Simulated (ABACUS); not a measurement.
# LaC2: 7 runs along one coordinate

System: LaC2 (I4/mmm, 3 atoms in the cell).
Method: Kohn-Sham DFT of a periodic cell, PBE, PseudoDojo NC SR 0.4.1 PBE standard, no spin polarisation (ABACUS 3.10.1).

The 7 runs differ only in the geometry, by an even scaling of the cell at fixed fractional positions. The structure derives from an entry of the Crystallography Open Database.

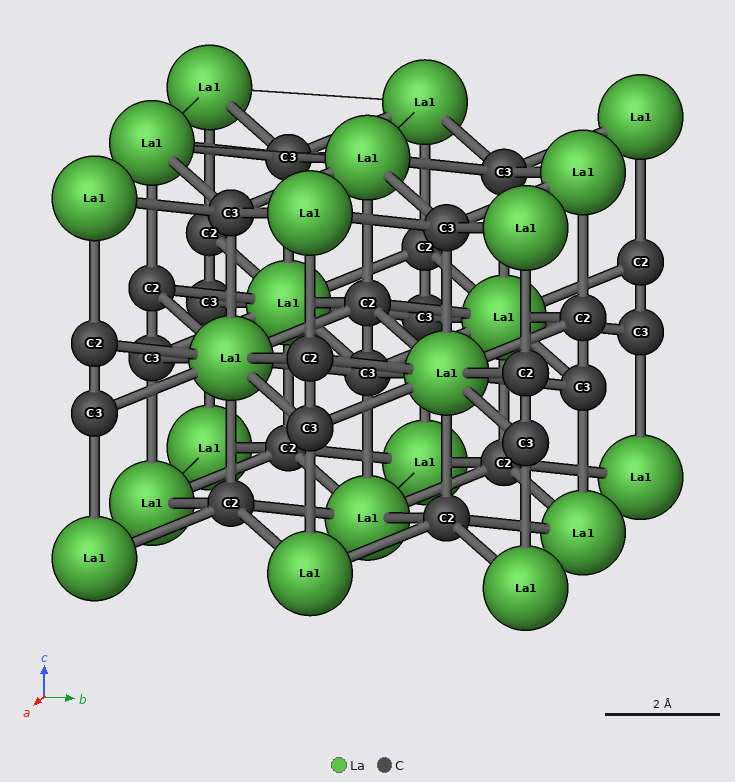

Figure 1. The structure of run 4 (ball-and-stick view of the cell 2 times as large as that of the calculation, set on its symmetry axes, repeated 2 × 2 × 1, seen slightly off an axis; atoms are numbered from 1 in the order of the input).

### Input file of run 4
```
INPUT_PARAMETERS
suffix              LaC2
calculation         scf
basis_type          pw
pseudo_dir          ./
symmetry            1
dft_functional      pbe
ecutwfc             111
pseudo_rcut         10
nspin               1
nbands              14
ks_solver           dav
smearing_method     fd
smearing_sigma      0.00367493
scf_thr             1e-08
scf_nmax            100
mixing_type         broyden
mixing_beta         0.7
cal_force           1
cal_stress          1
kpar                4
```

### File STRU of run 4
```
ATOMIC_SPECIES
La 138.9055 La.upf
C 12.0110 C.upf

LATTICE_CONSTANT
1.8897261246

LATTICE_VECTORS
-1.9670000000 1.9670000000 3.2860000000
1.9670000000 -1.9670000000 3.2860000000
1.9670000000 1.9670000000 -3.2860000000

ATOMIC_POSITIONS
Direct

La
0.0
1
0.0000000000 0.0000000000 0.0000000000 1 1 1

C
0.0
2
0.5970000000 0.5970000000 0.0000000000 1 1 1
0.4030000000 0.4030000000 0.0000000000 1 1 1
```

### File KPT of run 4
```
K_POINTS
0
Gamma
10 10 10 0 0 0
```

Command:
```bash
OMP_NUM_THREADS=1 mpirun -np 4 abacus > log
```

Run 2 differs from it as follows:
```diff
--1.9670000000 1.9670000000 3.2860000000
-1.9670000000 -1.9670000000 3.2860000000
-1.9670000000 1.9670000000 -3.2860000000
+-1.9404156601 1.9404156601 3.2415891505
+1.9404156601 -1.9404156601 3.2415891505
+1.9404156601 1.9404156601 -3.2415891505
```

### Results, with one run withheld

```csv
run,volume per atom (Å³),"free energy per atom, from the lowest run given (meV)",pressure (GPa)
1,15.935,42.51,11.08
2,16.274,?,?
3,16.613,9.29,4.83
4,16.952,1.94,2.15
5,17.291,0.00,−0.28
6,17.630,2.94,−2.48
7,17.969,10.31,−4.47
```

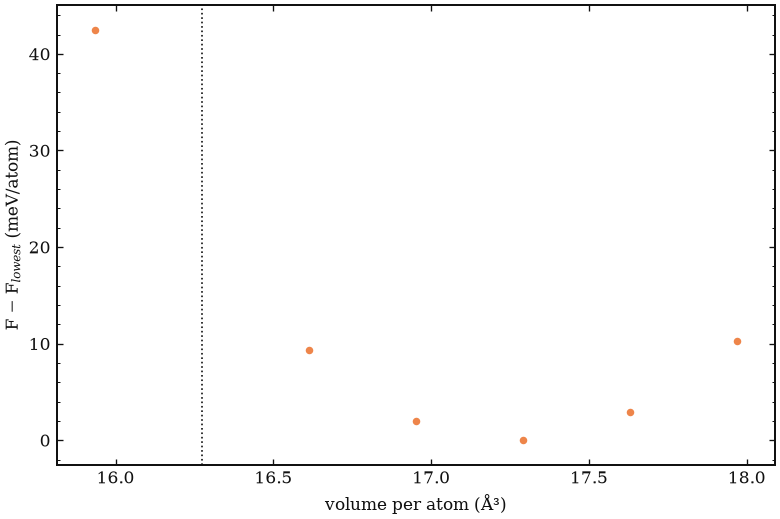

Figure 2. Free energy per atom of the runs given; the dotted line marks run 2.

Estimate the energy of run 2 from the others.

A cubic polynomial in V^(−2/3) (the Birch–Murnaghan form), fitted to the 6 runs given, misses them by under 0.01 meV per atom. With x = V^(−2/3) − 0.15100 Å⁻², it reads F = 0.91729 + 1565 x + 6.4209e+05 x² + 1.0821e+05 x³ (meV per atom). At run 2 it gives 22.60 meV per atom, and the run itself gives 22.60. The slope of the fit gives a pressure −dF/dV of 7.80 GPa there, and the run prints 7.80 GPa. The fit has its minimum at 17.251 Å³ per atom, where V d²F/dV² gives 119 GPa. Cell shape and fractional positions are held, so this is the stiffness under even scaling; the relaxed bulk modulus wasn't computed.

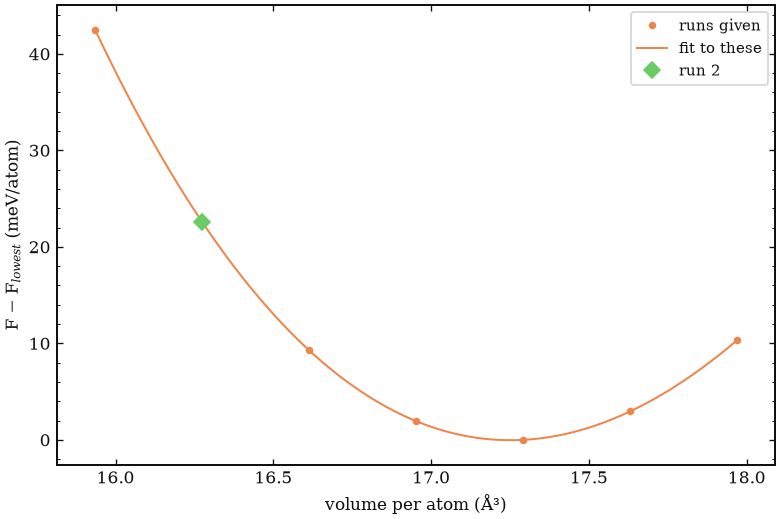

Figure 3. The fit and the withheld run.

### Some lines of the output (run 2)
```
[...]
                             Volume (A^3) = 48.821
 E_Fermi        0.7778949678         10.5838040072
 E_Fermi        0.8228658646         11.1956644480
 E_Fermi        0.8171592211         11.1180215805
 E_Fermi        0.8158862206         11.1007015200
 E_Fermi        0.8169260418         11.1148490137
 E_Fermi        0.8173589522         11.1207390609
 E_Fermi        0.8173850289         11.1210938534
 E_KS(sigma->0) -94.3395898474       -1283.5559689079
 E_Fermi        0.8173727074         11.1209262102
 final etot is -1283.5608125 eV
 EFERMI = 11.12092621 eV
 TOTAL-PRESSURE: 77.954147 KBAR
 !FINAL_ETOT_IS -1283.5608125015119185 eV
```

Time and hardware: 7 timed runs behind this (PBE equation of state; inputs of 3 atoms) took 64 to 82 s of wall time each (median 76 s), on 4 MPI ranks of Intel Xeon 6975P-C (Granite Rapids). The hosts were shared with other jobs.
